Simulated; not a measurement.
## CdSe: one change and its effect

System: CdSe (2 atoms in the cell).
Method of run A: Kohn-Sham DFT of a periodic cell, revPBE, built-in PAW, no spin polarisation.

The structure derives from a Materials Project entry. Text and figures count atoms from 1; the logs count them from 0 in places.

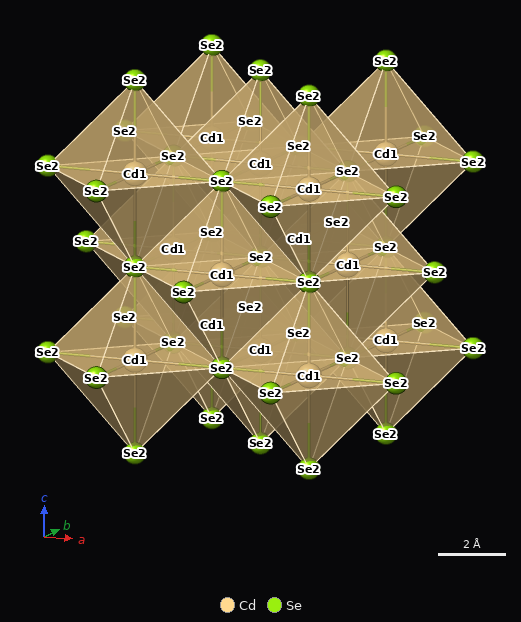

Figure 1. The structure as given in the input (polyhedral view of the cell 4 times as large as that of the calculation, set on its symmetry axes, seen slightly off an axis; polyhedra are completed across the faces of the cell; atoms are numbered from 1 in the order of the input). An atom can appear more than once, as a periodic image.

Input, run A:
```yaml
crystal:
  lattice:
    - [0.0, 2.873958, 2.873958]
    - [2.873958, 0.0, 2.873958]
    - [2.873958, 2.873958, 0.0]
  atoms:
    - { symbol: Cd, position: [0.0, 0.0, 0.0] }
    - { symbol: Se, position: [0.5, 0.5, 0.5] }
hamiltonian:
  xc: revpbe
  pseudopotentials: { kind: paw }
kpoints:
  mp_grid: { grid: [8, 8, 8] }
scf:
  occupations: { method: fermi_dirac, width: 0.05 }
output:
  forces: true
  stress: true
  eigenvalues: true
relax:
  f_tol: 0.01
  max_steps: 40
  cell: { stress_tol: 0.05 }
```

Launched with:
```bash
dft run input.yaml --threads 2 --pin off --max-ram 5632MiB --backend cpu --events-out ev --progress --plain --runs-dir out
```

Hardware: 2 threads of Arm Neoverse V1, 24 GiB of memory available, shared host.

Output, shortened to warnings, some set-up lines, iterations and results (run A):
```
Basis set: ecut = 420 eV, 941 PW (Γ), exchange–correlation on 60×60×60 points (8 copies of the dense FFT grid, shifted against one another)
Symmetry: 48 space group operations
k-points: 29 of 512
Initial density: superposition of atomic densities (neutral atoms: chi_scale 0, normalization atom), corrected by the library's trained network
[...]
SCF iter   1: F=—  HF=-13734.660267 eV  |F-HF|=—  |Δ(HF+E_count)|=         —  Δρ=3.03e-3  dr2=3.10e-3  ethr=1.77e-3  ⟨swp⟩=5.8  Hψ=2636  notcnv=0
SCF iter   2: F=—  HF=-13734.660490 eV  |F-HF|=—  |Δ(HF+E_count)|=   2.23e-4  Δρ=9.18e-4  dr2=1.91e-4  ethr=8.60e-6  ⟨swp⟩=2.3  Hψ=1342  notcnv=0
SCF iter   3: F=—  HF=-13734.660554 eV  |F-HF|=—  |Δ(HF+E_count)|=   6.31e-5  Δρ=4.43e-4  dr2=4.56e-5  ethr=5.31e-7  ⟨swp⟩=2.1  Hψ=841  notcnv=0
SCF iter   4: F=—  HF=-13734.660565 eV  |F-HF|=—  |Δ(HF+E_count)|=   1.18e-5  Δρ=8.63e-5  dr2=4.68e-6  ethr=1.27e-7  ⟨swp⟩=2.0  Hψ=863  notcnv=0
SCF iter   5: F=-13734.660564 eV  HF=-13734.660564 eV  |F-HF|=4.31e-8  |Δ(HF+E_count)|=   1.26e-6  Δρ=1.14e-5  dr2=3.37e-8  ethr=1.30e-8  ⟨swp⟩=2.0  Hψ=874  notcnv=0
[... 19 lines ...]
SCF iter   4: F=—  HF=-13734.664942 eV  |F-HF|=—  |Δ(HF+E_count)|=   6.14e-6  Δρ=3.08e-6  dr2=9.69e-10  ethr=3.00e-11  ⟨swp⟩=2.0  Hψ=1046  notcnv=0
SCF iter   5: F=—  HF=-13734.664942 eV  |F-HF|=—  |Δ(HF+E_count)|=   5.39e-8  Δρ=9.66e-7  dr2=1.58e-10  ethr=2.69e-12  ⟨swp⟩=2.0  Hψ=1046  notcnv=0
SCF iter   6: F=-13734.664942 eV  HF=-13734.664942 eV  |F-HF|=3.64e-12  |Δ(HF+E_count)|=   1.88e-9  Δρ=1.20e-7  dr2=8.95e-12  ethr=1.00e-12  ⟨swp⟩=3.7  Hψ=2780  notcnv=0
SCF 4 converged in 6 iterations: F = -13734.664942 eV  dr2 = 8.95e-12
relax step   4: F+E_penalty+E_count = -13734.66494214 eV  Δ(F+E_penalty+E_count) = -2.535e-4 eV  max|allowed force component| = 1.479e-30 eV/Å  Δτ_max = 0.0000 Å  P = -0.031 …
basis re-selected at this cell: Δ(F+E_penalty+E_count) = -2.535e-4 eV, ΔP = -0.003 GPa vs the last step (what re-selecting the basis moved, of the pressure what is left beyond the Pulay correction that the steps carried, after the strain that the cell walked since its last selection, with what the …
SCF converged after 6 iterations
Free energy (F): -13734.664942 eV
Harris-Foulkes:  -13734.664942 eV  (|F-HF|=3.64e-12)
Internal energy: -13734.662255 eV  (E = F + TS)
E sigma→0 (E₀):  -13734.663599 eV
Entropy (-TS):   -0.002687 eV (-1.343 meV/atom)
Fermi energy:    9.805719 eV
--- Per-component energies (eV) ---
  E_band       = -813.980935
  E_kinetic    = 622.321558
  E_local      = -5572.212762  (includes V_loc(G=0)·N_el)
  E_nonlocal   = -563.453059
  E_hartree    = 2669.683399
  E_xc         = -280.582687
  E_vxc        = -318.771666  (∫ρ·V_xc dr)
  E_paw        = -6005.305279  (= ΣΔE_a)
  E_vpaw       = -321.231111  (= ΣTr[D̂ρ^β])
  E_aug_tail   = -0.000599  (compensation charges beyond the density's cutoff)
  E_ewald      = -4604.834918
  E_core_change = -0.277910  (= ΣΔE_core)
  E_smearing   = -0.002687  (= −TS)
  E_closure    = 0.000000  (closes the sum)
  Σ components = -13734.664942   (vs F -13734.664942, Δ=0.00e0)
--- Forces (eV/Å), atoms counted from 1 ---
  atom   1  Cd    -0.00000000     0.00000000    -0.00000000
  atom   2  Se     0.00000000    -0.00000000    -0.00000000
  max |Σ_I F_I| component: 2.32e-30 eV/Å
--- Stress (GPa, compression-positive) ---
       -0.031490      -0.000000      -0.000000
        0.000000      -0.031490      -0.000000
       -0.000000       0.000000      -0.031490
  P = ⅓ Tr σ = -0.0315 GPa (-0.315 kbar)
--- Relaxed structure (3 steps of the walk, 3 accepted, 1 SCFs on fresh bases) ---
  F+E_penalty+E_count = -13734.66494214 eV   max|allowed force component| = 1.479e-30 eV/Å   (the final SCF, on the basis selected at the relaxed cell)
  cell:  # Å, volume = 48.6029 Å³
    - [-5.860113276637354e-34, 2.896526519353393, 2.896526519353393]
    - [2.896526519353393, 2.9930956305187338e-34, 2.896526519353393]
    - [2.896526519353393, 2.896526519353393, -8.279979553455334e-35]
  atoms:
    - { symbol: Cd, position: [1.5869540466172412e-49, 3.14124166543719e-36, 5.2354027757245245e-36] }
    - { symbol: Se, position: [0.5, 0.5, 0.5] }
```

Run B used a changed input.

The two runs side by side:

| quantity | run A | run B |
| --- | --- | --- |
| outcome | converged | converged |
| free energy per atom (eV) | −6867.3325 | −6875.5907 |
| energy per atom, smearing taken to zero (eV) | −6867.3318 | −6875.5899 |
| gap on the mesh (eV) | 0.00 | 0.00 |
| pressure (GPa) | −0.03 | −0.02 |
| volume per atom (Å³) | 24.30 | 25.32 |
| largest force (eV/Å) | 0.000 | 0.000 |
| SCF iterations | 21 | 27 |
| irreducible k-points | 29 | 29 |
| wall time (shared host) | 4.2 s | 5.3 s |

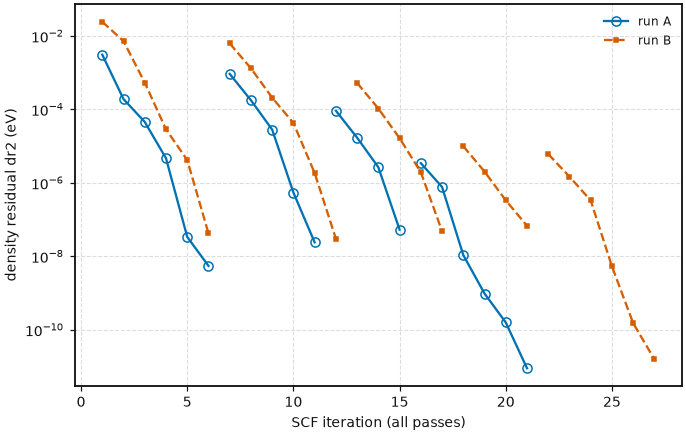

Figure 2. Convergence of the two runs: density residual dr2 against the SCF iteration. A break in a curve parts two SCF passes. Run A takes 21 iterations in all, and run B takes 27.

Which change of the input explains these differences?

The change (lines with − go, lines with + come):
```diff
-  xc: revpbe
+  xc: blyp
```

The total energies belong to different methods, so their difference says nothing on which is more stable or more accurate. The volume per atom goes from 24.30 to 25.32 Å³. The functional changes from revPBE to BLYP. The SCF takes 27 iterations over all geometry steps against 21.

Output, shortened to warnings, some set-up lines, iterations and results (run B):
```
Basis set: ecut = 420 eV, 941 PW (Γ), exchange–correlation on 60×60×60 points (8 copies of the dense FFT grid, shifted against one another)
Symmetry: 48 space group operations
k-points: 29 of 512
Initial density: superposition of atomic densities (neutral atoms: chi_scale 0, normalization atom), corrected by the library's trained network
[...]
SCF iter   1: F=—  HF=-13751.153706 eV  |F-HF|=—  |Δ(HF+E_count)|=         —  Δρ=6.66e-3  dr2=2.44e-2  ethr=1.77e-3  ⟨swp⟩=5.9  Hψ=2663  notcnv=0
SCF iter   2: F=—  HF=-13751.149339 eV  |F-HF|=—  |Δ(HF+E_count)|=   4.37e-3  Δρ=3.40e-3  dr2=7.24e-3  ethr=6.77e-5  ⟨swp⟩=1.9  Hψ=935  notcnv=0
SCF iter   3: F=—  HF=-13751.147378 eV  |F-HF|=—  |Δ(HF+E_count)|=   1.96e-3  Δρ=1.15e-3  dr2=5.37e-4  ethr=2.01e-5  ⟨swp⟩=2.6  Hψ=1094  notcnv=0
SCF iter   4: F=—  HF=-13751.147147 eV  |F-HF|=—  |Δ(HF+E_count)|=   2.31e-4  Δρ=3.23e-4  dr2=2.87e-5  ethr=1.49e-6  ⟨swp⟩=2.0  Hψ=1148  notcnv=0
SCF iter   5: F=—  HF=-13751.147131 eV  |F-HF|=—  |Δ(HF+E_count)|=   1.62e-5  Δρ=1.18e-4  dr2=4.20e-6  ethr=7.97e-8  ⟨swp⟩=2.0  Hψ=1130  notcnv=0
[... 27 lines ...]
SCF iter   4: F=—  HF=-13751.181433 eV  |F-HF|=—  |Δ(HF+E_count)|=   1.09e-5  Δρ=1.10e-5  dr2=5.33e-9  ethr=9.21e-10  ⟨swp⟩=2.0  Hψ=872  notcnv=0
SCF iter   5: F=—  HF=-13751.181434 eV  |F-HF|=—  |Δ(HF+E_count)|=   1.27e-6  Δρ=1.34e-6  dr2=1.51e-10  ethr=1.48e-11  ⟨swp⟩=2.0  Hψ=1097  notcnv=0
SCF iter   6: F=-13751.181434 eV  HF=-13751.181434 eV  |F-HF|=1.64e-10  |Δ(HF+E_count)|=   1.46e-8  Δρ=2.80e-7  dr2=1.57e-11  ethr=1.00e-12  ⟨swp⟩=5.1  Hψ=2765  notcnv=0
SCF 5 converged in 6 iterations: F = -13751.181434 eV  dr2 = 1.57e-11
relax step   5: F+E_penalty+E_count = -13751.18143410 eV  Δ(F+E_penalty+E_count) = -6.881e-4 eV  max|allowed force component| = 1.446e-30 eV/Å  Δτ_max = 0.0000 Å  P = -0.019 …
basis re-selected at this cell: Δ(F+E_penalty+E_count) = -6.881e-4 eV, ΔP = -0.011 GPa vs the last step (what re-selecting the basis moved, of the pressure what is left beyond the Pulay correction that the steps carried, after the strain that the cell walked since its last selection, with what the …
SCF converged after 6 iterations
Free energy (F): -13751.181434 eV
Harris-Foulkes:  -13751.181434 eV  (|F-HF|=1.64e-10)
Internal energy: -13751.178305 eV  (E = F + TS)
E sigma→0 (E₀):  -13751.179870 eV
Entropy (-TS):   -0.003129 eV (-1.564 meV/atom)
Fermi energy:    9.452587 eV
--- Per-component energies (eV) ---
  E_band       = -824.934979
  E_kinetic    = 623.586246
  E_local      = -5676.465281  (includes V_loc(G=0)·N_el)
  E_nonlocal   = -567.673949
  E_hartree    = 2713.927868
  E_xc         = -277.262350
  E_vxc        = -313.647870  (∫ρ·V_xc dr)
  E_paw        = -6025.584897  (= ΣΔE_a)
  E_vpaw       = -318.589368  (= ΣTr[D̂ρ^β])
  E_aug_tail   = -0.000589  (compensation charges beyond the density's cutoff)
  E_ewald      = -4542.047208
  E_core_change = 0.341854  (= ΣΔE_core)
  E_smearing   = -0.003129  (= −TS)
  E_closure    = -0.000000  (closes the sum)
  Σ components = -13751.181434   (vs F -13751.181434, Δ=0.00e0)
--- Forces (eV/Å), atoms counted from 1 ---
  atom   1  Cd    -0.00000000     0.00000000    -0.00000000
  atom   2  Se    -0.00000000     0.00000000    -0.00000000
  max |Σ_I F_I| component: 3.42e-30 eV/Å
--- Stress (GPa, compression-positive) ---
       -0.019149      -0.000000       0.000000
       -0.000000      -0.019149      -0.000000
        0.000000      -0.000000      -0.019149
  P = ⅓ Tr σ = -0.0191 GPa (-0.191 kbar)
--- Relaxed structure (4 steps of the walk, 4 accepted, 1 SCFs on fresh bases) ---
  F+E_penalty+E_count = -13751.18143410 eV   max|allowed force component| = 1.446e-30 eV/Å   (the final SCF, on the basis selected at the relaxed cell)
  cell:  # Å, volume = 50.6465 Å³
    - [3.1209153585785836e-34, 2.9365671130536324, 2.9365671130536324]
    - [2.9365671130536324, -3.439376110634559e-34, 2.9365671130536324]
    - [2.9365671130536324, 2.9365671130536324, 4.2673740775500554e-34]
  atoms:
    - { symbol: Cd, position: [-1.5357181475467195e-35, 1.1168859254884781e-35, 1.3961074068606235e-35] }
    - { symbol: Se, position: [0.5, 0.5, 0.5] }
```

For both runs: Points of doubt noted for this run: forces on files of another functional.
